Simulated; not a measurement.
Single-point calculation of MoSe$_{2}$

The run: single-point calculation of MoSe$_{2}$ (P6₃/mmc, 6 atoms in the cell). Method and program: DFT PBE+D3(BJ), scalar-relativistic, plane waves, PAW, PAW set soft_1, no spin polarisation.

The structure derives from an entry of the Crystallography Open Database. Figures and captions count atoms from 1; the log counts them from 0 in places.

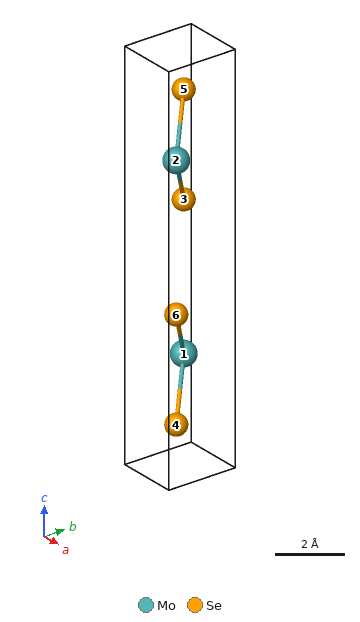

*The input geometry (ball-and-stick view of the cell of the calculation, seen slightly off an axis; atoms are numbered from 1 in the order of the input).*

Near neighbours in the crystal (not all of them lie inside the picture): Mo has 6 Se at 2.50 Å; Se has 3 Mo at 2.50 Å.

### Input
```yaml
crystal:
  lattice:
    - [3.2473325166, 0.0, 0.0]
    - [-1.6236662583, 2.8122724539, 0.0]
    - [0.0, 0.0, 12.6164211572]
  atoms:
    - { symbol: Mo, position: [0.3333333333, 0.6666666667, 0.25] }
    - { symbol: Mo, position: [0.6666666667, 0.3333333333, 0.75] }
    - { symbol: Se, position: [0.3333333333, 0.6666666667, 0.6184997403] }
    - { symbol: Se, position: [0.6666666667, 0.3333333333, 0.1184997403] }
    - { symbol: Se, position: [0.3333333333, 0.6666666667, 0.8815002597] }
    - { symbol: Se, position: [0.6666666667, 0.3333333333, 0.3815002597] }
basis:
  ecutwfc: 420
kpoints:
  mp_grid: { grid: [12, 12, 4] }
hamiltonian:
  xc: pbe
  pseudopotentials: { kind: paw, paw: { folder: soft_1 } }
  dispersion: d3bj
scf:
  occupations: { method: gaussian, width: 0.05 }
output:
  forces: true
  stress: true
  eigenvalues: true
  write_density: true
  write_potential: true
  elf: true
  volumetric_format: npy
```

Hardware: 2 threads of Arm Neoverse N1, 98 GiB of memory available, shared host.

Launched with:
```bash
dft run input.yaml --threads 2 --pin off --max-ram 4096MiB --backend cpu --events-out ev --progress --plain --runs-dir out
```

### The program's output
```
Engine: dft, aarch64-unknown-linux-gnu
Pseudopotentials: kind: paw
Pseudopotential: Mo, paw, valence charge 14, recommended cutoff 420 eV (normal), [file]
Pseudopotential: Se, paw, valence charge 16, recommended cutoff 420 eV (normal), [file]
Functional definition: PBE
  parameter kappa = 0.804
  parameter beta = 0.06672455060314922
  exchange = pbe_x(kappa = kappa, mu = beta*pi^2/3)
  correlation = pbe_c(beta = beta)
Crystal: 6 atoms, lattice volume = 115.218 Å³
Basis set: ecut = 420 eV, 2299 PW (Γ), exchange–correlation on 48×48×180 points (8 copies of the dense FFT grid, shifted against one another)
Bands: 56, of which v1, the nominal top of the filled ones, is band 46 counted from 1 (45 counted from 0)
Symmetry: 24 space group operations
Space group: P63/mmc (ITA 194), of the structure as read, at distance tolerance 4.9e-5 Å
k-points: 57 of 576
Non-local potential: Mo, projectors of the file, l = 0: 3, l = 1: 2, l = 2: 2, l = 3: 1
Non-local potential: Se, projectors of the file, l = 0: 2, l = 1: 2, l = 2: 3, l = 3: 1
PAW form: soft (Blöchl's): semilocal exchange-correlation on the pseudo side does not see the compensation charge
PAW one-centre angular grid: Mo, 590 points (default); XC on 64 Gauss nodes
PAW one-centre angular grid: Se, 590 points (default); XC on 64 Gauss nodes
Initial density: superposition of atomic densities (chi_scale 0.1, normalization cell, long waves kept (reshape's long-wave potential 0.08 eV rms))
Initial wavefunctions: pseudopotential atomic-orbital guess
Functional: x = pbe(κ = 0.804, μ = 0.2195149727645171), c = pbe(β = 0.06672455060314922)
SCF iter   1: F=—  HF=-31796.699451 eV  |F-HF|=—  |Δ(HF+E_count)|=         —  Δρ=4.31e-2  dr2=6.01e0  ethr=3.10e-3  ⟨swp⟩=6.7  Hψ=11461  notcnv=0  defer=1
preconditioner: auto → Resta (q_TF=auto, 2.628 Å⁻¹)  ε∞=6.4  [insulator: Δε(μ)=0.669 eV  Ē_g=8.903 eV  σ=0.050 eV  W_gap=1.00  n_scr=40 (ndim 8)  ℏωp=20.8 eV  f_vac=0.010  D(μ)=0.00/eV (n_scr^D=0)  ε∞_Penn≈6.4]
SCF iter   2: F=—  HF=-31795.669128 eV  |F-HF|=—  |Δ(HF+E_count)|=    1.03e0  Δρ=2.76e-2  dr2=1.48e0  ethr=3.10e-3  ⟨swp⟩=2.1  Hψ=4390  notcnv=0  defer=115
SCF iter   3: F=—  HF=-31795.347909 eV  |F-HF|=—  |Δ(HF+E_count)|=   3.21e-1  Δρ=1.51e-2  dr2=8.03e-1  ethr=1.61e-3  ⟨swp⟩=2.4  Hψ=4955  notcnv=0  defer=116
SCF iter   4: F=—  HF=-31795.246345 eV  |F-HF|=—  |Δ(HF+E_count)|=   1.02e-1  Δρ=3.68e-3  dr2=1.76e-2  ethr=8.73e-4  ⟨swp⟩=2.1  Hψ=4103  notcnv=0  defer=116
SCF iter   5: F=—  HF=-31795.248095 eV  |F-HF|=—  |Δ(HF+E_count)|=   1.75e-3  Δρ=9.22e-4  dr2=3.05e-3  ethr=1.92e-5  ⟨swp⟩=2.0  Hψ=6065  notcnv=0  defer=116
SCF iter   6: F=—  HF=-31795.248135 eV  |F-HF|=—  |Δ(HF+E_count)|=   4.01e-5  Δρ=4.89e-4  dr2=3.46e-4  ethr=3.32e-6  ⟨swp⟩=2.0  Hψ=5556  notcnv=0  defer=116
SCF iter   7: F=—  HF=-31795.248380 eV  |F-HF|=—  |Δ(HF+E_count)|=   2.45e-4  Δρ=1.63e-4  dr2=9.26e-5  ethr=3.76e-7  ⟨swp⟩=3.0  Hψ=5561  notcnv=0  defer=116
SCF iter   8: F=—  HF=-31795.248376 eV  |F-HF|=—  |Δ(HF+E_count)|=   4.04e-6  Δρ=5.28e-5  dr2=2.31e-6  ethr=1.01e-7  ⟨swp⟩=2.0  Hψ=3875  notcnv=0  defer=116
SCF iter   9: F=-31795.248382 eV  HF=-31795.248381 eV  |F-HF|=1.44e-7  |Δ(HF+E_count)|=   5.26e-6  Δρ=1.20e-5  dr2=9.48e-8  ethr=1.09e-10  ⟨swp⟩=14.1  Hψ=24258  notcnv=0
SCF 1 converged in 9 iterations: F = -31795.248382 eV  dr2 = 9.48e-8
  greatest PAW one-centre occupation: 1.000 electrons in one spin orbital (limit 2), on the Se atom at site 4 (counted from 0), in its partial waves of l = 2
SCF converged after 9 iterations
Free energy (F): -31795.248382 eV
Harris-Foulkes:  -31795.248381 eV  (|F-HF|=1.44e-7)
Internal energy: -31795.248382 eV  (E = F + TS)
E sigma→0 (E₀):  -31795.248382 eV
Fermi energy:    13.391002 eV
--- Per-component energies (eV) ---
  E_band       = -1583.908477
  E_kinetic    = 1295.290227
  E_local      = -12185.779709  (includes V_loc(G=0)·N_el)
  E_nonlocal   = -1119.917383
  E_hartree    = 6152.090654
  E_xc         = -697.116877
  E_vxc        = -806.792193  (∫ρ·V_xc dr)
  E_paw        = -14943.638433  (= ΣΔE_a)
  E_vpaw       = -1070.890703  (= ΣTr[D̂ρ^β])
  E_aug_tail   = -0.001397  (compensation charges beyond the density's cutoff)
  E_ewald      = -10293.218663
  E_disp       = -2.956801  (pairwise vdW)
  E_smearing   = -0.000000  (= −TS)
  E_closure    = -0.000000  (closes the sum)
  Σ components = -31795.248382   (vs F -31795.248382, Δ=0.00e0)
--- Forces (eV/Å), atoms counted from 1 ---
  atom   1  Mo     0.00000000     0.00000000     0.00000000
  atom   2  Mo     0.00000000    -0.00000000     0.00000000
  atom   3  Se    -0.00000000     0.00000000    -0.41659289
  atom   4  Se     0.00000000    -0.00000000    -0.41659289
  atom   5  Se    -0.00000000     0.00000000     0.41659289
  atom   6  Se     0.00000000    -0.00000000     0.41659289
  max |Σ_I F_I| component: 5.55e-17 eV/Å
--- Stress (GPa, compression-positive) ---
        3.560790      -0.000000       0.000000
       -0.000000       3.560790       0.000000
        0.000000       0.000000       4.263961
  P = ⅓ Tr σ = 3.7952 GPa (37.952 kbar)
--- Band table (eV; the first three rows and the last of 57) ---
  k-point 0: bands = ["-48.1839", "-48.1839", "-34.8557", "-34.8557", "-34.8556", "-34.8556", "-34.8552", "-34.8552", "-34.8552", "-34.8552", "-34.8191", "-34.8191", "-34.8186", "-34.8186", "-34.8181", "-34.8181", "-34.8175", "-34.8175", "-34.8049", "-34.8045", "-34.8027", "-34.8022", "-22.3747", "-22.3747", "-22.1453", "-22.1453", "-22.1453", "-22.1453", "-2.1280", "-1.7378", "-1.1712", "-0.5880", "6.2141", "7.5753", "9.3307", "10.3879", "10.3879", "10.4087", "10.4087", "11.4110", "11.4110", "11.4744", "11.4744", "11.7293", "12.3268", "13.0186", "15.5407", "15.5407", "15.6314", "15.6314", "15.7061", "15.7061", "15.9769", "15.9769", "18.5361", "18.9575"]
  k-point 1: bands = ["-48.1839", "-48.1839", "-34.8556", "-34.8556", "-34.8556", "-34.8556", "-34.8552", "-34.8552", "-34.8552", "-34.8552", "-34.8191", "-34.8191", "-34.8187", "-34.8187", "-34.8179", "-34.8179", "-34.8176", "-34.8176", "-34.8049", "-34.8046", "-34.8026", "-34.8023", "-22.3747", "-22.3747", "-22.1453", "-22.1453", "-22.1453", "-22.1453", "-2.0896", "-1.8302", "-1.0521", "-0.6563", "6.3559", "7.2637", "9.7278", "10.3908", "10.3908", "10.4055", "10.4055", "11.2709", "11.4203", "11.4203", "11.4652", "11.4652", "12.5879", "12.9793", "15.5444", "15.5444", "15.5935", "15.5935", "15.7701", "15.7701", "15.9465", "15.9465", "18.6167", "18.9120"]
  k-point 2: bands = ["-48.1839", "-48.1839", "-34.8556", "-34.8556", "-34.8556", "-34.8556", "-34.8552", "-34.8552", "-34.8552", "-34.8552", "-34.8189", "-34.8189", "-34.8189", "-34.8189", "-34.8177", "-34.8177", "-34.8177", "-34.8177", "-34.8048", "-34.8048", "-34.8024", "-34.8024", "-22.3747", "-22.3747", "-22.1453", "-22.1453", "-22.1453", "-22.1453", "-1.9808", "-1.9808", "-0.8349", "-0.8349", "6.7452", "6.7452", "10.3980", "10.3980", "10.3980", "10.3980", "10.4967", "10.4967", "11.4428", "11.4428", "11.4428", "11.4428", "12.8463", "12.8463", "15.5594", "15.5594", "15.5594", "15.5594", "15.8675", "15.8675", "15.8675", "15.8675", "18.7819", "18.7819"]
  k-point 56: bands = ["-48.1519", "-48.1519", "-34.8532", "-34.8532", "-34.8523", "-34.8523", "-34.8521", "-34.8521", "-34.8519", "-34.8519", "-34.8209", "-34.8209", "-34.8200", "-34.8200", "-34.8191", "-34.8191", "-34.8184", "-34.8184", "-34.8021", "-34.8021", "-34.7995", "-34.7995", "-22.3779", "-22.3779", "-22.3389", "-22.3389", "-22.2963", "-22.2963", "0.3070", "0.3070", "0.3500", "0.3500", "7.2413", "7.2413", "7.7555", "7.7555", "8.3982", "8.3982", "8.6925", "8.6925", "9.7893", "9.7893", "10.3128", "10.3128", "12.5269", "12.5269", "14.2057", "14.2057", "15.0677", "15.0677", "15.8052", "15.8052", "17.0661", "17.0661", "19.3934", "19.3934"]
```

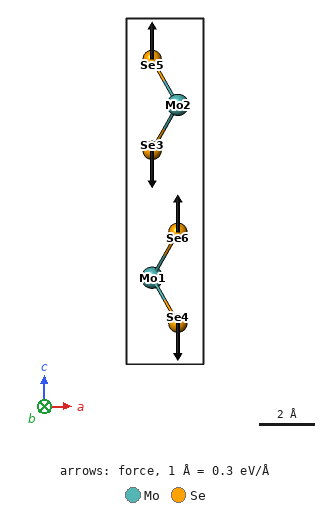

*Forces on the atoms as black arrows (ball-and-stick view of the cell of the calculation, along the b axis; atoms are numbered from 1 in the order of the input).*

The largest act on all 4 Se atoms (0.42 eV/Å). The geometry is not a stationary point of this energy.

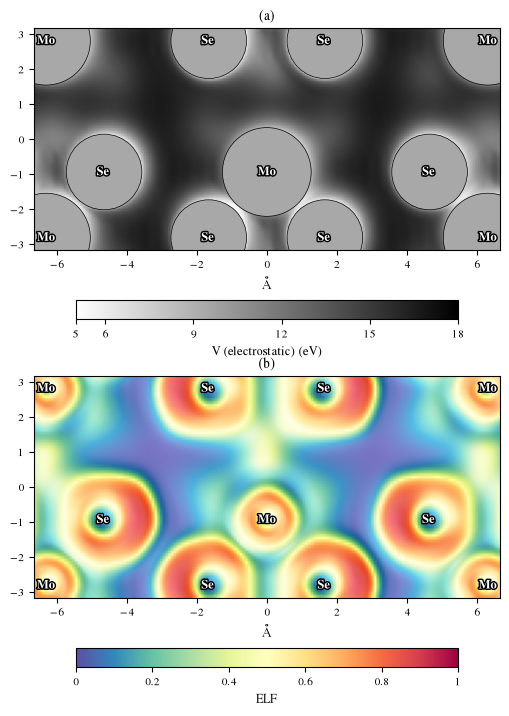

*(a) electrostatic potential (local pseudopotential plus Hartree) felt by an electron; (b) ELF on the (110) plane of the conventional cell. Grey discs, where drawn, cover atomic cores.*

The section cuts through Mo and Se sites. Mo–Se (2.50 Å): the ELF is about 0.50 at the midpoint. The strong features right at Mo lie inside the PAW spheres (semicore, d or f shells) and say nothing about bonding. Outside the cores the potential energy rises away from the atoms and is highest about 2.4 Å from the nearest atoms; outside the discs it spans about 11 eV, and its zero is arbitrary. The fields are those of the smooth PAW valence density.

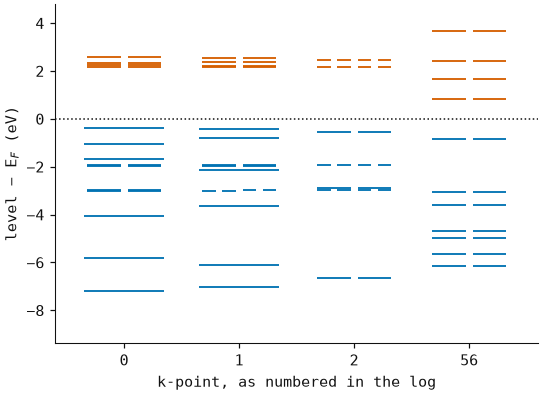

*Kohn–Sham levels near the Fermi level (dotted) at the few k-points that the log prints; levels within 0.02 eV of each other stand side by side.*

Among these points the highest filled and lowest empty levels are 1.19 eV apart; the gap on the full mesh, 0.75 eV, has an edge at a point that isn't printed.

### Summary

| quantity | value |
| --- | --- |
| outcome | converged |
| space group (tolerance 0.01 Å) | P6₃/mmc (194) |
| electrons treated | 92 |
| free energy | −31795.2484 eV |
| Fermi energy | 13.391 eV |
| gap on the k-point mesh | 0.75 eV |
| pressure | 3.80 GPa |
| largest force (length of the vector) | 0.417 eV/Å |
| wall time | 28 s (CPU time 55 s) |
| peak memory | 0.56 GiB |
